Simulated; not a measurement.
**Run report: Ti2O, phonon calculation (part 1 of 2)**

- system: Ti2O (3 atoms in the cell)
- method: DFT PBE, scalar-relativistic, plane waves, PAW, no spin polarisation

The structure derives from an entry of the Crystallography Open Database. Some settings of this run were made unusual or wrong on purpose.

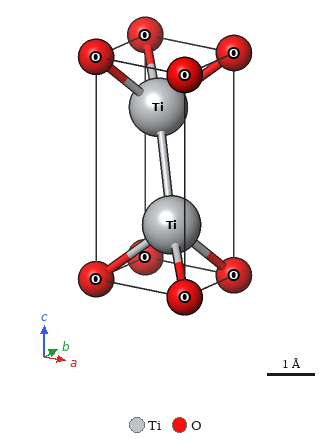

The structure as given in the input (ball-and-stick view of the cell of the calculation, seen slightly off an axis).

### Input file
```yaml
crystal:
  lattice:
    - [2.9793166772, 0.0, 0.0]
    - [-1.4896583386, 2.5801639284, 0.0]
    - [0.0, 0.0, 4.8111741239]
  atoms:
    - { symbol: Ti, position: [0.6666666667, 0.3333333333, 0.2654839664] }
    - { symbol: Ti, position: [0.3333333333, 0.6666666667, 0.7345160336] }
    - { symbol: O, position: [0.0, 0.0, 0.0] }
basis:
  ecutwfc: 420
kpoints:
  mp_grid: { grid: [18, 18, 10] }
hamiltonian:
  xc: pbe
scf:
  occupations: { method: fermi_dirac, width: 0.15 }
  max_iter: 60
output:
  eigenvalues: true
phonons:
  method: fd
  amplitude: 0.3
  supercell: [1, 1, 1]
  dielectric: false
```

Launched with:
```bash
dft run input.yaml --threads 1 --pin off --max-ram 3072MiB --backend cpu --events-out ev --progress --plain --runs-dir out
```

### The program's output
```
band count auto-derived: 21 (N_el = 30.0; filled up to band 15; 19 by the electrons, moments and atoms)
Engine: dft, x86_64-unknown-linux-gnu
Pseudopotentials: kind: paw
Pseudopotential: Ti, paw, valence charge 12, recommended cutoff 420 eV (normal), Ti.paw
Pseudopotential: O, paw, valence charge 6, recommended cutoff 420 eV (normal), O.paw
Functional definition: PBE
  parameter kappa = 0.804
  parameter beta = 0.06672455060314922
  exchange = pbe_x(kappa = kappa, mu = beta*pi^2/3)
  correlation = pbe_c(beta = beta)
Crystal: 3 atoms, lattice volume = 36.984 Å³
Basis set: ecut = 420 eV, 713 PW (Γ), exchange–correlation on 40×40×72 points (8 copies of the dense FFT grid, shifted against one another)
Bands: 21, of which v1, the nominal top of the filled ones, is band 15 counted from 1 (14 counted from 0)
Symmetry: 12 space group operations
k-points: 330 of 3240
Non-local potential: Ti, projectors of the file, l = 0: 3, l = 1: 2, l = 2: 3, l = 3: 1
Non-local potential: O, projectors of the file, l = 0: 2, l = 1: 2, l = 2: 1
PAW form: soft (Blöchl's): semilocal exchange-correlation on the pseudo side does not see the compensation charge
PAW one-centre angular grid: Ti, 590 points (default); XC on 64 Gauss nodes
PAW one-centre angular grid: O, 110 points (default); XC on 64 Gauss nodes
Initial density: superposition of atomic densities (neutral atoms: chi_scale 0, normalization atom), corrected by the library's trained network
Initial wavefunctions: pseudopotential atomic-orbital guess
Functional: x = pbe(κ = 0.804, μ = 0.2195149727645171), c = pbe(β = 0.06672455060314922)
SCF iter   1: F=—  HF=-5569.751861 eV  |F-HF|=—  |Δ(HF+E_count)|=         —  Δρ=6.93e-3  dr2=1.58e-2  ethr=1.77e-3  ⟨swp⟩=5.1  Hψ=63112  notcnv=0
automatic band count: the SCF goes on with 27 bands, as 21 were too few: the levels above may hold too much charge
preconditioner: auto → Kerker (q_TF=auto, 2.635 Å⁻¹)  [metal: Δε(μ)=0.007 eV  Ē_g=11.582 eV  σ=0.150 eV  W_gap=0.01  n_scr=10 (ndim 8)  ℏωp=22.8 eV  f_vac=0.000  D(μ)=1.26/eV (n_scr^D=8)]
SCF iter   2: F=—  HF=-5569.749787 eV  |F-HF|=—  |Δ(HF+E_count)|=   2.07e-3  Δρ=4.01e-3  dr2=7.05e-3  ethr=5.26e-5  ⟨swp⟩=1.0  Hψ=11550  notcnv=0
SCF iter   3: F=—  HF=-5569.748614 eV  |F-HF|=—  |Δ(HF+E_count)|=   1.17e-3  Δρ=7.49e-4  dr2=5.85e-4  ethr=2.35e-5  ⟨swp⟩=2.0  Hψ=9566  notcnv=0
SCF iter   4: F=—  HF=-5569.748481 eV  |F-HF|=—  |Δ(HF+E_count)|=   1.32e-4  Δρ=2.31e-4  dr2=3.73e-5  ethr=1.95e-6  ⟨swp⟩=1.9  Hψ=9243  notcnv=0
SCF iter   5: F=—  HF=-5569.748492 eV  |F-HF|=—  |Δ(HF+E_count)|=   1.06e-5  Δρ=5.77e-5  dr2=1.57e-6  ethr=1.24e-7  ⟨swp⟩=2.1  Hψ=9673  notcnv=0
SCF iter   6: F=—  HF=-5569.748492 eV  |F-HF|=—  |Δ(HF+E_count)|=   2.21e-7  Δρ=1.57e-5  dr2=8.73e-8  ethr=5.23e-9  ⟨swp⟩=2.3  Hψ=13031  notcnv=0
SCF iter   7: F=—  HF=-5569.748492 eV  |F-HF|=—  |Δ(HF+E_count)|=   9.58e-9  Δρ=3.67e-6  dr2=3.27e-9  ethr=2.91e-10  ⟨swp⟩=2.5  Hψ=12078  notcnv=0
SCF iter   8: F=-5569.748492 eV  HF=-5569.748492 eV  |F-HF|=1.28e-10  |Δ(HF+E_count)|=  2.12e-10  Δρ=8.73e-7  dr2=2.56e-10  ethr=3.33e-12  ⟨swp⟩=5.6  Hψ=24736  notcnv=0
SCF 1 converged in 8 iterations: F = -5569.748492 eV  dr2 = 2.56e-10
  greatest PAW one-centre occupation: 0.999 electrons in one spin orbital (limit 2), on the Ti atom at site 1 (counted from 0), in its partial waves of l = 0
Bands: 27, of which v1, the nominal top of the filled ones, is band 15 counted from 1 (14 counted from 0)
Symmetry: 2 space group operations
k-points: 866 of 3240 (time reversal used)
Initial density: handed on by an earlier stage of this run
Initial wavefunctions: those handed on with the density
SCF iter   1: F=—  HF=-5569.487246 eV  |F-HF|=—  |Δ(HF+E_count)|=         —  Δρ=4.75e-2  dr2=1.95e0  ethr=3.10e-3  ⟨swp⟩=6.7  Hψ=117115  notcnv=0
preconditioner: auto → Kerker (q_TF=auto, 2.635 Å⁻¹)  [metal: Δε(μ)=0.003 eV  Ē_g=11.597 eV  σ=0.150 eV  W_gap=0.00  n_scr=10 (ndim 8)  ℏωp=22.8 eV  f_vac=0.000  D(μ)=1.49/eV (n_scr^D=10)]
SCF iter   2: F=—  HF=-5569.398348 eV  |F-HF|=—  |Δ(HF+E_count)|=   8.89e-2  Δρ=2.67e-2  dr2=7.00e-1  ethr=3.10e-3  ⟨swp⟩=1.0  Hψ=30310  notcnv=0
SCF iter   3: F=—  HF=-5569.349452 eV  |F-HF|=—  |Δ(HF+E_count)|=   4.89e-2  Δρ=2.60e-3  dr2=4.18e-3  ethr=2.33e-3  ⟨swp⟩=2.0  Hψ=25318  notcnv=0  defer=18
SCF iter   4: F=—  HF=-5569.349142 eV  |F-HF|=—  |Δ(HF+E_count)|=   3.10e-4  Δρ=8.09e-4  dr2=1.90e-4  ethr=1.39e-5  ⟨swp⟩=1.6  Hψ=26029  notcnv=0  defer=32
SCF iter   5: F=—  HF=-5569.349117 eV  |F-HF|=—  |Δ(HF+E_count)|=   2.48e-5  Δρ=1.71e-4  dr2=1.36e-5  ethr=6.34e-7  ⟨swp⟩=2.6  Hψ=30967  notcnv=0  defer=32
SCF iter   6: F=—  HF=-5569.349124 eV  |F-HF|=—  |Δ(HF+E_count)|=   6.95e-6  Δρ=4.54e-5  dr2=1.27e-6  ethr=4.54e-8  ⟨swp⟩=3.0  Hψ=35555  notcnv=0  defer=32
SCF iter   7: F=—  HF=-5569.349124 eV  |F-HF|=—  |Δ(HF+E_count)|=   1.52e-7  Δρ=1.35e-5  dr2=1.33e-7  ethr=4.24e-9  ⟨swp⟩=1.9  Hψ=25129  notcnv=0  defer=539
SCF iter   8: F=—  HF=-5569.349124 eV  |F-HF|=—  |Δ(HF+E_count)|=   1.74e-8  Δρ=3.32e-6  dr2=7.53e-9  ethr=4.44e-10  ⟨swp⟩=1.0  Hψ=22803  notcnv=0  defer=539
SCF iter   9: F=—  HF=-5569.349124 eV  |F-HF|=—  |Δ(HF+E_count)|=   1.68e-9  Δρ=1.15e-6  dr2=7.51e-10  ethr=2.51e-11  ⟨swp⟩=2.4  Hψ=29251  notcnv=0  defer=539
SCF iter  10: F=-5569.349124 eV  HF=-5569.349124 eV  |F-HF|=4.91e-11  |Δ(HF+E_count)|=  8.46e-11  Δρ=3.21e-7  dr2=6.78e-11  ethr=1.00e-12  ⟨swp⟩=4.0  Hψ=60209  notcnv=0
SCF 2 converged in 10 iterations: F = -5569.349124 eV  dr2 = 6.78e-11
  greatest PAW one-centre occupation: 0.999 electrons in one spin orbital (limit 2), on the Ti atom at site 0 (counted from 0), in its partial waves of l = 0
iter 1 solved again at ethr=2.22e-3 eV; its pass at ethr=3.10e-3 eV (dr2=6.67e-1 eV) is discarded
SCF iter   1: F=—  HF=-5569.559896 eV  |F-HF|=—  |Δ(HF+E_count)|=         —  Δρ=2.98e-2  dr2=6.72e-1  ethr=2.22e-3  ⟨swp⟩=1.0  Hψ=145492  notcnv=0  defer=2
preconditioner: auto → Kerker (q_TF=auto, 2.635 Å⁻¹)  [metal: Δε(μ)=0.002 eV  Ē_g=12.014 eV  σ=0.150 eV  W_gap=0.00  n_scr=10 (ndim 8)  ℏωp=22.8 eV  f_vac=0.000  D(μ)=1.69/eV (n_scr^D=22)]
SCF iter   2: F=—  HF=-5569.488985 eV  |F-HF|=—  |Δ(HF+E_count)|=   7.09e-2  Δρ=1.69e-2  dr2=2.80e-1  ethr=2.22e-3  ⟨swp⟩=2.0  Hψ=30557  notcnv=0  defer=3
SCF iter   3: F=—  HF=-5569.434899 eV  |F-HF|=—  |Δ(HF+E_count)|=   5.41e-2  Δρ=3.02e-3  dr2=1.05e-2  ethr=9.34e-4  ⟨swp⟩=2.0  Hψ=34100  notcnv=0  defer=108
SCF iter   4: F=—  HF=-5569.432485 eV  |F-HF|=—  |Δ(HF+E_count)|=   2.41e-3  Δρ=1.06e-3  dr2=7.09e-4  ethr=3.50e-5  ⟨swp⟩=1.5  Hψ=27915  notcnv=0  defer=483
SCF iter   5: F=—  HF=-5569.432378 eV  |F-HF|=—  |Δ(HF+E_count)|=   1.08e-4  Δρ=2.09e-4  dr2=1.99e-5  ethr=2.36e-6  ⟨swp⟩=2.0  Hψ=25611  notcnv=0  defer=483
SCF iter   6: F=—  HF=-5569.432384 eV  |F-HF|=—  |Δ(HF+E_count)|=   6.29e-6  Δρ=4.67e-5  dr2=5.56e-7  ethr=6.63e-8  ⟨swp⟩=2.5  Hψ=29252  notcnv=0  defer=483
SCF iter   7: F=—  HF=-5569.432384 eV  |F-HF|=—  |Δ(HF+E_count)|=   2.56e-7  Δρ=1.13e-5  dr2=4.36e-8  ethr=1.85e-9  ⟨swp⟩=2.1  Hψ=35453  notcnv=0  defer=483
SCF iter   8: F=—  HF=-5569.432384 eV  |F-HF|=—  |Δ(HF+E_count)|=   3.99e-9  Δρ=2.71e-6  dr2=2.28e-9  ethr=1.45e-10  ⟨swp⟩=2.4  Hψ=36008  notcnv=0  defer=483
SCF iter   9: F=—  HF=-5569.432384 eV  |F-HF|=—  |Δ(HF+E_count)|=  2.66e-10  Δρ=6.71e-7  dr2=1.75e-10  ethr=7.61e-12  ⟨swp⟩=2.0  Hψ=32503  notcnv=0  defer=483
SCF iter  10: F=-5569.432384 eV  HF=-5569.432384 eV  |F-HF|=4.55e-12  |Δ(HF+E_count)|=  1.64e-11  Δρ=1.50e-7  dr2=7.94e-12  ethr=1.00e-12  ⟨swp⟩=4.0  Hψ=55219  notcnv=0
SCF 3 converged in 10 iterations: F = -5569.432384 eV  dr2 = 7.94e-12
iter 1 solved again at ethr=1.59e-3 eV; its pass at ethr=3.10e-3 eV (dr2=4.78e-1 eV) is discarded
SCF iter   1: F=—  HF=-5569.504045 eV  |F-HF|=—  |Δ(HF+E_count)|=         —  Δρ=3.20e-2  dr2=4.77e-1  ethr=1.59e-3  ⟨swp⟩=1.0  Hψ=137635  notcnv=0  defer=423
preconditioner: auto → Kerker (q_TF=auto, 2.635 Å⁻¹)  [metal: Δε(μ)=0.013 eV  Ē_g=11.439 eV  σ=0.150 eV  W_gap=0.02  n_scr=10 (ndim 8)  ℏωp=22.8 eV  f_vac=0.000  D(μ)=1.12/eV (n_scr^D=2)]
SCF iter   2: F=—  HF=-5569.496677 eV  |F-HF|=—  |Δ(HF+E_count)|=   7.37e-3  Δρ=1.79e-2  dr2=1.88e-1  ethr=1.59e-3  ⟨swp⟩=1.5  Hψ=23759  notcnv=0  defer=423
SCF iter   3: F=—  HF=-5569.490956 eV  |F-HF|=—  |Δ(HF+E_count)|=   5.72e-3  Δρ=2.19e-3  dr2=4.79e-3  ethr=6.28e-4  ⟨swp⟩=1.7  Hψ=23712  notcnv=0  defer=423
SCF iter   4: F=—  HF=-5569.490512 eV  |F-HF|=—  |Δ(HF+E_count)|=   4.44e-4  Δρ=7.58e-4  dr2=2.47e-4  ethr=1.60e-5  ⟨swp⟩=1.0  Hψ=22941  notcnv=0  defer=423
SCF iter   5: F=—  HF=-5569.490494 eV  |F-HF|=—  |Δ(HF+E_count)|=   1.78e-5  Δρ=1.72e-4  dr2=3.07e-5  ethr=8.24e-7  ⟨swp⟩=2.2  Hψ=27406  notcnv=0  defer=423
SCF iter   6: F=—  HF=-5569.490497 eV  |F-HF|=—  |Δ(HF+E_count)|=   2.61e-6  Δρ=5.28e-5  dr2=2.59e-6  ethr=1.02e-7  ⟨swp⟩=2.0  Hψ=25342  notcnv=0  defer=423
SCF iter   7: F=—  HF=-5569.490497 eV  |F-HF|=—  |Δ(HF+E_count)|=   4.94e-7  Δρ=1.47e-5  dr2=1.62e-7  ethr=8.63e-9  ⟨swp⟩=2.1  Hψ=26317  notcnv=0  defer=461
SCF iter   8: F=—  HF=-5569.490497 eV  |F-HF|=—  |Δ(HF+E_count)|=   2.93e-8  Δρ=3.87e-6  dr2=6.32e-9  ethr=5.40e-10  ⟨swp⟩=2.7  Hψ=32618  notcnv=0  defer=461
SCF iter   9: F=—  HF=-5569.490497 eV  |F-HF|=—  |Δ(HF+E_count)|=   1.19e-9  Δρ=1.21e-6  dr2=5.67e-10  ethr=2.11e-11  ⟨swp⟩=2.9  Hψ=35854  notcnv=0  defer=461
SCF iter  10: F=-5569.490497 eV  HF=-5569.490497 eV  |F-HF|=1.27e-11  |Δ(HF+E_count)|=  1.09e-11  Δρ=2.68e-7  dr2=3.18e-11  ethr=1.00e-12  ⟨swp⟩=4.0  Hψ=57036  notcnv=0
SCF 4 converged in 10 iterations: F = -5569.490497 eV  dr2 = 3.18e-11
the harmonic batch is solved at displacements of 0.01875 Å and a dr2 threshold of 1.0e-9 eV too, to whose constants those of the typed 0.3 Å and 1.0e-9 eV are held (scf.occupations.method, Limitations)
SCF iter   1: F=—  HF=-5569.751861 eV  |F-HF|=—  |Δ(HF+E_count)|=         —  Δρ=6.93e-3  dr2=1.58e-2  ethr=1.77e-3  ⟨swp⟩=5.1  Hψ=36377  notcnv=0
SCF iter   2: F=—  HF=-5569.749787 eV  |F-HF|=—  |Δ(HF+E_count)|=   2.07e-3  Δρ=4.01e-3  dr2=7.05e-3  ethr=5.26e-5  ⟨swp⟩=1.0  Hψ=11550  notcnv=0
SCF iter   3: F=—  HF=-5569.748614 eV  |F-HF|=—  |Δ(HF+E_count)|=   1.17e-3  Δρ=7.49e-4  dr2=5.85e-4  ethr=2.35e-5  ⟨swp⟩=2.0  Hψ=9566  notcnv=0
SCF iter   4: F=—  HF=-5569.748481 eV  |F-HF|=—  |Δ(HF+E_count)|=   1.32e-4  Δρ=2.31e-4  dr2=3.73e-5  ethr=1.95e-6  ⟨swp⟩=1.9  Hψ=9243  notcnv=0
SCF iter   5: F=—  HF=-5569.748492 eV  |F-HF|=—  |Δ(HF+E_count)|=   1.06e-5  Δρ=5.77e-5  dr2=1.57e-6  ethr=1.24e-7  ⟨swp⟩=2.1  Hψ=9673  notcnv=0
SCF iter   6: F=—  HF=-5569.748492 eV  |F-HF|=—  |Δ(HF+E_count)|=   2.21e-7  Δρ=1.57e-5  dr2=8.73e-8  ethr=5.23e-9  ⟨swp⟩=2.3  Hψ=13031  notcnv=0
SCF iter   7: F=—  HF=-5569.748492 eV  |F-HF|=—  |Δ(HF+E_count)|=   9.58e-9  Δρ=3.67e-6  dr2=3.27e-9  ethr=2.91e-10  ⟨swp⟩=2.5  Hψ=12078  notcnv=0
SCF iter   8: F=-5569.748492 eV  HF=-5569.748492 eV  |F-HF|=1.28e-10  |Δ(HF+E_count)|=  2.12e-10  Δρ=8.73e-7  dr2=2.56e-10  ethr=3.33e-12  ⟨swp⟩=5.6  Hψ=24736  notcnv=0
SCF 5 converged in 8 iterations: F = -5569.748492 eV  dr2 = 2.56e-10
Initial wavefunctions: pseudopotential atomic-orbital guess (no wavefunctions were taken with the density)
iter 1 solved again at ethr=2.53e-5 eV; its pass at ethr=3.10e-3 eV (dr2=7.60e-3 eV) is discarded
SCF iter   1: F=—  HF=-5569.747372 eV  |F-HF|=—  |Δ(HF+E_count)|=         —  Δρ=3.02e-3  dr2=7.59e-3  ethr=2.53e-5  ⟨swp⟩=1.0  Hψ=124552  notcnv=0
preconditioner: auto → Kerker (q_TF=auto, 2.635 Å⁻¹)  [metal: Δε(μ)=0.015 eV  Ē_g=11.590 eV  σ=0.150 eV  W_gap=0.02  n_scr=10 (ndim 8)  ℏωp=22.8 eV  f_vac=0.000  D(μ)=1.27/eV (n_scr^D=8)]
SCF iter   2: F=—  HF=-5569.747047 eV  |F-HF|=—  |Δ(HF+E_count)|=   3.25e-4  Δρ=1.72e-3  dr2=2.79e-3  ethr=2.53e-5  ⟨swp⟩=1.0  Hψ=23382  notcnv=0
SCF iter   3: F=—  HF=-5569.746854 eV  |F-HF|=—  |Δ(HF+E_count)|=   1.93e-4  Δρ=1.64e-4  dr2=1.41e-5  ethr=9.30e-6  ⟨swp⟩=1.0  Hψ=23382  notcnv=0
SCF iter   4: F=—  HF=-5569.746870 eV  |F-HF|=—  |Δ(HF+E_count)|=   1.62e-5  Δρ=4.57e-5  dr2=6.18e-7  ethr=4.70e-8  ⟨swp⟩=1.1  Hψ=23670  notcnv=0
SCF iter   5: F=—  HF=-5569.746870 eV  |F-HF|=—  |Δ(HF+E_count)|=   1.10e-7  Δρ=8.98e-6  dr2=3.73e-8  ethr=2.06e-9  ⟨swp⟩=2.5  Hψ=31225  notcnv=0
SCF iter   6: F=—  HF=-5569.746870 eV  |F-HF|=—  |Δ(HF+E_count)|=   5.18e-9  Δρ=1.96e-6  dr2=1.34e-9  ethr=1.24e-10  ⟨swp⟩=2.2  Hψ=28097  notcnv=0
SCF iter   7: F=—  HF=-5569.746870 eV  |F-HF|=—  |Δ(HF+E_count)|=  2.18e-11  Δρ=6.35e-7  dr2=2.36e-10  ethr=1.00e-12  ⟨swp⟩=4.0  Hψ=62122  notcnv=0
SCF iter   8: F=-5569.746870 eV  HF=-5569.746870 eV  |F-HF|=0.00e0  |Δ(HF+E_count)|=  7.28e-12  Δρ=1.13e-7  dr2=4.39e-12  ethr=1.00e-12  ⟨swp⟩=3.0  Hψ=53390  notcnv=0
SCF 6 converged in 8 iterations: F = -5569.746870 eV  dr2 = 4.39e-12
iter 1 solved again at ethr=6.80e-6 eV; its pass at ethr=3.10e-3 eV (dr2=2.04e-3 eV) is discarded
```

Time and hardware: the run behind this took 10 min (wall time) on one thread of AMD EPYC 7R43 (Zen 3), with a peak memory of 1.2 GiB. The host was shared with other jobs. The program was a development build.
